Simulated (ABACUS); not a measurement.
## Electronic-structure run of Bi2Te3 (part 1 of 2)

- system: Bi2Te3 (5 atoms in the cell)
- method: Kohn-Sham DFT of a periodic cell, LDA, PseudoDojo NC SR 0.4.1 LDA standard (ABACUS 3.10.1)

The structure derives from an entry of the Crystallography Open Database. The run did not end well.

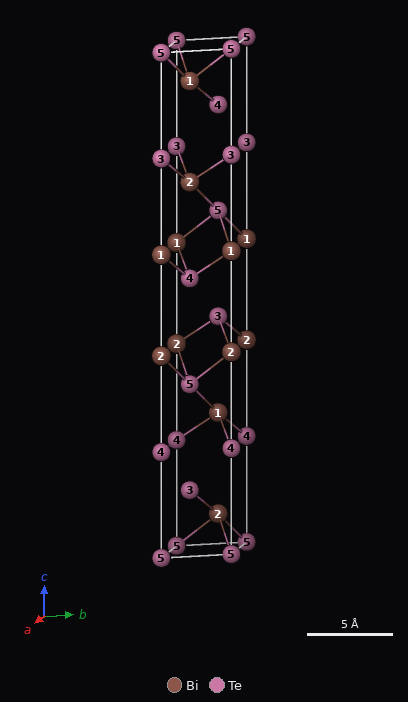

*The structure as given in the input (ball-and-stick view of the cell 3 times as large as that of the calculation, set on its symmetry axes, seen slightly off an axis; atoms are numbered from 1 in the order of the input). An atom can appear more than once, as a periodic image.*

### Input file
```
INPUT_PARAMETERS
suffix              Bi2Te3
calculation         scf
basis_type          pw
pseudo_dir          ./
symmetry            1
dft_functional      pz
ecutwfc             83
pseudo_rcut         7
nspin               1
nbands              53
ks_solver           dav
smearing_method     fd
smearing_sigma      0.00367493
scf_thr             1e-08
scf_nmax            100
mixing_type         broyden
mixing_beta         0.7
cal_force           1
cal_stress          1
out_chg             1
kpar                4
```

### File STRU
```
ATOMIC_SPECIES
Bi 208.9804 Bi.upf
Te 127.6000 Te.upf

LATTICE_CONSTANT
1.8897261246

LATTICE_VECTORS
2.1930000000 1.2661291403 10.1656666667
-2.1930000000 1.2661291403 10.1656666667
0.0000000000 -2.5322582807 10.1656666667

ATOMIC_POSITIONS
Direct

Bi
0.0
2
0.6000000000 0.6000000000 0.6000000000 1 1 1
0.4000000000 0.4000000000 0.4000000000 1 1 1

Te
0.0
3
0.7905000000 0.7905000000 0.7905000000 1 1 1
0.2095000000 0.2095000000 0.2095000000 1 1 1
0.0000000000 0.0000000000 0.0000000000 1 1 1
```

### File KPT
```
K_POINTS
0
Gamma
6 6 6 0 0 0
```

Hardware: 4 threads of AMD EPYC 7571, 128 GiB of memory available, shared host.

Launch command:
```bash
OMP_NUM_THREADS=1 mpirun -np 4 abacus > log
```

### Log
```
ABACUS v3.10.1

               Atomic-orbital Based Ab-initio Computation at UStc

 ------------------------------------------------------------------------------------

 READING GENERAL INFORMATION
                           global_out_dir = OUT.Bi2Te3/
                           global_in_card = INPUT
                               pseudo_dir = ./
                              orbital_dir =
                                    DSIZE = 4
                                    GSIZE = 1

 READING UNITCELL INFORMATION
                                    ntype = 2
                  lattice constant (Bohr) = 1.88973
              lattice constant (Angstrom) = 1

 READING ATOM TYPE 1
                               atom label = Bi
                      L=0, number of zeta = 1
                      L=1, number of zeta = 1
                      L=2, number of zeta = 1
             number of atom for this type = 2

 READING ATOM TYPE 2
                               atom label = Te
                      L=0, number of zeta = 1
                      L=1, number of zeta = 1
                      L=2, number of zeta = 1
             number of atom for this type = 3

                        TOTAL ATOM NUMBER = 5
DIRECT COORDINATES
    atom                   x                   y                   z     mag                  vx                  vy                  vz
taud_Bi1            0.6000000000        0.6000000000        0.6000000000  0.0000        0.0000000000        0.0000000000        0.0000000000
taud_Bi2            0.4000000000        0.4000000000        0.4000000000  0.0000        0.0000000000        0.0000000000        0.0000000000
taud_Te1            0.7905000000        0.7905000000        0.7905000000  0.0000        0.0000000000        0.0000000000        0.0000000000
taud_Te2            0.2095000000        0.2095000000        0.2095000000  0.0000        0.0000000000        0.0000000000        0.0000000000
taud_Te3            0.0000000000        0.0000000000        0.0000000000  0.0000        0.0000000000        0.0000000000        0.0000000000

                          Volume (Bohr^3) = 1142.88
                             Volume (A^3) = 169.357

 Lattice vectors: (Cartesian coordinate: in unit of a_0)
               +2.193            +1.26613            +10.1657
               -2.193            +1.26613            +10.1657
                   +0            -2.53226            +10.1657
 Reciprocal vectors: (Cartesian coordinate: in unit of 2 pi/a_0)
            +0.227998           +0.131635          +0.0327901
            -0.227998           +0.131635          +0.0327901
                   +0            -0.26327          +0.0327901
 The esolver type has been set to : ksdft_pw

                PAO radial cut off (Bohr) = 7

 Read in pseudopotential file is Bi.upf
                     pseudopotential type = NC
          exchange-correlation functional = SLAPWNOGXNOGC
                 nonlocal core correction = 1
                        valence electrons = 15
                                     lmax = 2
                           number of zeta = 3
                     number of projectors = 6
                           L of projector = 0
                           L of projector = 0
                           L of projector = 1
                           L of projector = 1
                           L of projector = 2
                           L of projector = 2
 XC functional updated to : pz
          exchange-correlation functional = PZ
                PAO radial cut off (Bohr) = 7

 Read in pseudopotential file is Te.upf
                     pseudopotential type = NC
          exchange-correlation functional = SLAPWNOGXNOGC
                 nonlocal core correction = 1
                        valence electrons = 16
                                     lmax = 2
                           number of zeta = 3
                     number of projectors = 6
                           L of projector = 0
                           L of projector = 0
                           L of projector = 1
                           L of projector = 1
                           L of projector = 2
                           L of projector = 2
 XC functional updated to : pz
          exchange-correlation functional = PZ
     initial pseudo atomic orbital number = 45

 SETUP THE ELECTRONS NUMBER
            electron number of element Bi = 15
      total electron number of element Bi = 30
            electron number of element Te = 16
      total electron number of element Te = 48
            AUTOSET number of electrons:  = 78
                           occupied bands = 39
                                   NBANDS = 53
                                   NLOCAL = 45

%%%%%%%%%%%%%%%%%%%%%%%%%%%%%%%%%%%%%%%%%%%%%%%%%%%%%%%%%%%%%%%%%%%%%%%%%%%%%%%%%%%%%%%%%%%%%%%%%%%%%%%%%%
 Warning: the number of valence electrons in pseudopotential > 5 for Bi: [Xe] 4f14 5d10 6s2 6p3
 Warning: the number of valence electrons in pseudopotential > 6 for Te: [Kr] 4d10 5s2 5p4
 Pseudopotentials with additional electrons can yield (more) accurate outcomes, but may be less efficient.
 If you're confident that your chosen pseudopotential is appropriate, you can safely ignore this warning.
%%%%%%%%%%%%%%%%%%%%%%%%%%%%%%%%%%%%%%%%%%%%%%%%%%%%%%%%%%%%%%%%%%%%%%%%%%%%%%%%%%%%%%%%%%%%%%%%%%%%%%%%%%

 SETUP THE PLANE WAVE BASIS
 energy cutoff for charge/potential (unit:Ry) = 332
            fft grid for charge/potential = [ 120, 120, 120 ]
                        fft grid division = [ 1, 1, 1 ]
        big fft grid for charge/potential = [ 120, 120, 120 ]
                                     nbxx = 1728000
                                     nrxx = 1728000

 SETUP PLANE WAVES FOR CHARGE/POTENTIAL
                    number of plane waves = 116685
                         number of sticks = 4237

 PARALLEL PW FOR CHARGE/POTENTIAL
     PROC   COLUMNS(POT)             PW
        1           4237         116685
 --------------- sum -------------------
        1           4237         116685
                            number of |g| = 8146
                                  max |g| = 30.0294
                                  min |g| = 0

----------- Double Check Mixing Parameters Begin ------------
mixing_type: broyden
mixing_beta: 0.7
mixing_gg0: 1
mixing_gg0_min: 0.1
mixing_ndim: 8
----------- Double Check Mixing Parameters End ------------

 LATTICE VECTORS: (CARTESIAN COORDINATE: IN UNIT OF A0)
               +2.193            +1.26613            +10.1657
               -2.193            +1.26613            +10.1657
                   +0            -2.53226            +10.1657
                       right hand lattice = 1
                                   NORM_A = 10.4763
                                   NORM_B = 10.4763
                                   NORM_C = 10.4763
                           ALPHA (DEGREE) = 24.1661
                           BETA  (DEGREE) = 24.1661
                           GAMMA (DEGREE) = 24.1661

 The lattice vectors have been changed (STRU_SIMPLE.cif)

(for optimal symmetric configuration:)
                             BRAVAIS TYPE = 7
                     BRAVAIS LATTICE NAME = 07. Rhombohedral (Trigonal) cell
                                    ibrav = 7
                                    IBRAV = 7
                                  BRAVAIS = TRIGONAL (RHOMBOEDRIC) CELL
                       LATTICE CONSTANT A = 10.4763
                               COS(ALPHA) = 0.912362
Original cell was already a primitive cell.
                        ROTATION MATRICES = 12
              PURE POINT GROUP OPERATIONS = 12
                   SPACE GROUP OPERATIONS = 12
                                       C2 = 3
                                       C3 = 2
                                       C4 = 0
                                       C6 = 0
                                       S1 = 3
                                       S3 = 0
                                       S4 = 0
                                       S6 = 2
                              POINT GROUP = D_3d
                                       C2 = 3
                                       C3 = 2
                                       C4 = 0
                                       C6 = 0
                                       S1 = 3
                                       S3 = 0
                                       S4 = 0
                                       S6 = 2
               POINT GROUP IN SPACE GROUP = D_3d
```

Time and hardware: the LDA band structure behind this (5 atoms in its input) was stopped at its time limit on 4 MPI ranks of AMD EPYC 7571. The machine was shared with other jobs, which can slow a run.
